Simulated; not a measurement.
**Single-point calculation of SnSb**

SnSb (2 atoms in the cell), computed with DFT PBE, scalar-relativistic, plane waves, PAW, no spin polarisation.

The structure derives from an entry of the Crystallography Open Database. It belongs to a series of runs on one base structure; here: input drawn at random. Figures and captions count atoms from 1; the log counts them from 0 in places.

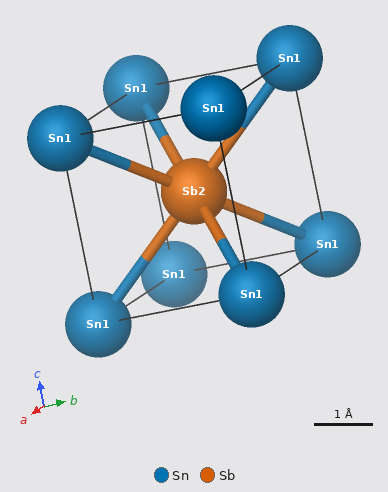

*The structure (ball-and-stick view of the reduced cell, seen slightly off an axis; atoms are numbered from 1 in the order of the input).*

Near neighbours in the crystal (not all of them lie inside the picture): Sn has 6 Sb at 3.06 Å; Sb has 6 Sn at 3.06 Å.

### The input
```yaml
crystal:
  lattice:
    - [2.153413929, 1.2432741116, 3.5737475825]
    - [-2.153413929, 1.2432741116, 3.5737475825]
    - [0.0, -2.4865482231, 3.5737475825]
  atoms:
    - { symbol: Sn, position: [0.0, 0.0, 0.0] }
    - { symbol: Sb, position: [0.5, 0.5, 0.5] }
  symmetry: { detect: false }
basis:
  ecutwfc: 420
kpoints:
  mp_grid: { grid: [3, 3, 3] }
hamiltonian:
  xc: pbe
scf:
  occupations: { method: gaussian, width: 0.1 }
  n_extra_bands: 2
output:
  forces: true
  stress: true
  eigenvalues: true
```

Launch command:
```bash
dft run input.yaml --threads 1 --pin off --max-ram 1331MiB --backend cpu --events-out ev --progress --plain --runs-dir out
```

### Log
```
scf.n_extra_bands = 2 over 15 filled bands (N_el = 29.0): the run solves 17 bands
Engine: dft, aarch64-unknown-linux-gnu
Pseudopotentials: kind: paw
Pseudopotential: Sn, paw, valence charge 14, recommended cutoff 420 eV (normal), Sn.paw
Pseudopotential: Sb, paw, valence charge 15, recommended cutoff 420 eV (normal), Sb.paw
Functional definition: PBE
  parameter kappa = 0.804
  parameter beta = 0.06672455060314922
  exchange = pbe_x(kappa = kappa, mu = beta*pi^2/3)
  correlation = pbe_c(beta = beta)
Crystal: 2 atoms, lattice volume = 57.408 Å³
Basis set: ecut = 420 eV, 1115 PW (Γ), exchange–correlation on 60×60×60 points (8 copies of the dense FFT grid, shifted against one another)
Bands: 17, of which v1, the nominal top of the filled ones, is band 15 counted from 1 (14 counted from 0)
Symmetry: 1 space group operations
k-points: 14 of 27 (time reversal used)
Non-local potential: Sn, projectors of the file, l = 0: 2, l = 1: 2, l = 2: 2, l = 3: 2
Non-local potential: Sb, projectors of the file, l = 0: 2, l = 1: 2, l = 2: 2, l = 3: 2
PAW form: soft (Blöchl's): semilocal exchange-correlation on the pseudo side does not see the compensation charge
PAW one-centre angular grid: Sn, 590 points (default); XC on 64 Gauss nodes
PAW one-centre angular grid: Sb, 590 points (default); XC on 64 Gauss nodes
Initial density: superposition of atomic densities (neutral atoms: chi_scale 0, normalization atom), corrected by the library's trained network
Initial wavefunctions: pseudopotential atomic-orbital guess
Functional: x = pbe(κ = 0.804, μ = 0.2195149727645171), c = pbe(β = 0.06672455060314922)
SCF iter   1: F=—  HF=-12508.549242 eV  |F-HF|=—  |Δ(HF+E_count)|=         —  Δρ=2.55e-3  dr2=4.23e-3  ethr=1.77e-3  ⟨swp⟩=5.8  Hψ=1219  notcnv=0
preconditioner: auto → Kerker (q_TF=auto, 2.435 Å⁻¹)  [metal: Δε(μ)=0.047 eV  Ē_g=16.373 eV  σ=0.100 eV  W_gap=0.26  n_scr=14 (ndim 8)  ℏωp=21.4 eV  f_vac=0.000  D(μ)=4.46/eV (n_scr^D=58)]
SCF iter   2: F=—  HF=-12508.547519 eV  |F-HF|=—  |Δ(HF+E_count)|=   1.72e-3  Δρ=1.58e-3  dr2=1.68e-3  ethr=1.46e-5  ⟨swp⟩=2.0  Hψ=437  notcnv=0
SCF iter   3: F=—  HF=-12508.547177 eV  |F-HF|=—  |Δ(HF+E_count)|=   3.42e-4  Δρ=5.35e-4  dr2=1.32e-4  ethr=5.80e-6  ⟨swp⟩=2.0  Hψ=388  notcnv=0
SCF iter   4: F=—  HF=-12508.547107 eV  |F-HF|=—  |Δ(HF+E_count)|=   7.05e-5  Δρ=2.28e-4  dr2=2.22e-5  ethr=4.56e-7  ⟨swp⟩=2.0  Hψ=422  notcnv=0
SCF iter   5: F=—  HF=-12508.547106 eV  |F-HF|=—  |Δ(HF+E_count)|=   7.82e-7  Δρ=6.88e-5  dr2=1.94e-6  ethr=7.64e-8  ⟨swp⟩=2.0  Hψ=444  notcnv=0
SCF iter   6: F=—  HF=-12508.547106 eV  |F-HF|=—  |Δ(HF+E_count)|=   2.63e-7  Δρ=3.23e-5  dr2=3.78e-7  ethr=6.70e-9  ⟨swp⟩=2.1  Hψ=393  notcnv=0
SCF iter   7: F=-12508.547106 eV  HF=-12508.547106 eV  |F-HF|=8.67e-8  |Δ(HF+E_count)|=   9.75e-8  Δρ=1.72e-5  dr2=9.19e-8  ethr=3.45e-10  ⟨swp⟩=5.8  Hψ=1120  notcnv=0
SCF 1 converged in 7 iterations: F = -12508.547106 eV  dr2 = 9.19e-8
  greatest PAW one-centre occupation: 0.996 electrons in one spin orbital (limit 2), on the Sb atom at site 1 (counted from 0), in its partial waves of l = 2
SCF converged after 7 iterations
Free energy (F): -12508.547106 eV
Harris-Foulkes:  -12508.547106 eV  (|F-HF|=8.67e-8)
Internal energy: -12508.523660 eV  (E = F + TS)
E sigma→0 (E₀):  -12508.535383 eV
Entropy (-TS):   -0.023445 eV (-11.723 meV/atom)
Fermi energy:    9.671593 eV
--- Per-component energies (eV) ---
  E_band       = -251.169156
  E_kinetic    = 394.133280
  E_local      = -2451.421129  (includes V_loc(G=0)·N_el)
  E_nonlocal   = 330.185687
  E_hartree    = 1259.239414
  E_xc         = -521.274915
  E_vxc        = -192.653904  (∫ρ·V_xc dr)
  E_paw        = -8711.758426  (= ΣΔE_a)
  E_vpaw       = -849.908052  (= ΣTr[D̂ρ^β])
  E_aug_tail   = -0.000002  (compensation charges beyond the density's cutoff)
  E_ewald      = -2807.627569
  E_smearing   = -0.023445  (= −TS)
  E_closure    = -0.000000  (closes the sum)
  Σ components = -12508.547106   (vs F -12508.547106, Δ=0.00e0)
--- Forces (eV/Å), atoms counted from 1 ---
  atom   1  Sn     0.00000002     0.00000006     0.00000009
  atom   2  Sb     0.00000004    -0.00000007    -0.00000004
  max |Σ_I F_I| component: 5.68e-8 eV/Å
--- Stress (GPa, compression-positive) ---
        1.399066       0.000010       0.000010
        0.000010       1.399054       0.000010
        0.000010       0.000010       5.444695
  P = ⅓ Tr σ = 2.7476 GPa (27.476 kbar)
--- Band table (eV; the first three rows and the last of 14) ---
  k-point 0: bands = ["-18.6669", "-18.6669", "-18.6345", "-18.6345", "-18.6167", "-11.2830", "-11.2830", "-11.2720", "-11.2720", "-11.2650", "-1.6092", "7.7587", "9.2249", "9.4034", "9.4034", "14.6946", "14.6946"]
  k-point 1: bands = ["-18.6659", "-18.6627", "-18.6340", "-18.6326", "-18.6141", "-11.2922", "-11.2884", "-11.2724", "-11.2695", "-11.2588", "-0.3820", "3.6062", "9.5618", "9.6544", "11.0563", "11.8347", "11.8772"]
  k-point 2: bands = ["-18.6659", "-18.6627", "-18.6341", "-18.6326", "-18.6141", "-11.2922", "-11.2884", "-11.2724", "-11.2695", "-11.2588", "-0.3820", "3.6062", "9.5618", "9.6544", "11.0563", "11.8347", "11.8772"]
  k-point 13: bands = ["-18.6669", "-18.6629", "-18.6323", "-18.6309", "-18.6135", "-11.3008", "-11.2870", "-11.2701", "-11.2633", "-11.2578", "1.0872", "2.7984", "5.7899", "8.3256", "9.0595", "13.7186", "14.5507"]
```

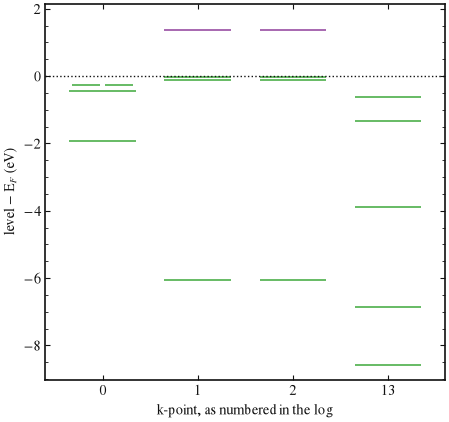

*Kohn–Sham levels near the Fermi level (dotted) at the few k-points that the log prints; levels within 0.02 eV of each other stand side by side.*

The system is metallic on the full mesh.

### Results in brief

- outcome: converged
- space group (tolerance 0.01 Å): R-3m (166)
- electrons treated: 29
- free energy: −12508.5471 eV
- Fermi energy: 9.672 eV
- gap on the k-point mesh: none (metallic)
- pressure: 2.75 GPa
- largest force (length of the vector): under 0.001 eV/Å
- hardware: 1 thread of Arm Neoverse N1, 90 GiB of memory available, shared host
- wall time: 3.1 s
- peak memory: 0.29 GiB

### Remarks

The k-point mesh is coarse (a preliminary or cheap run), so energies and forces are approximate.
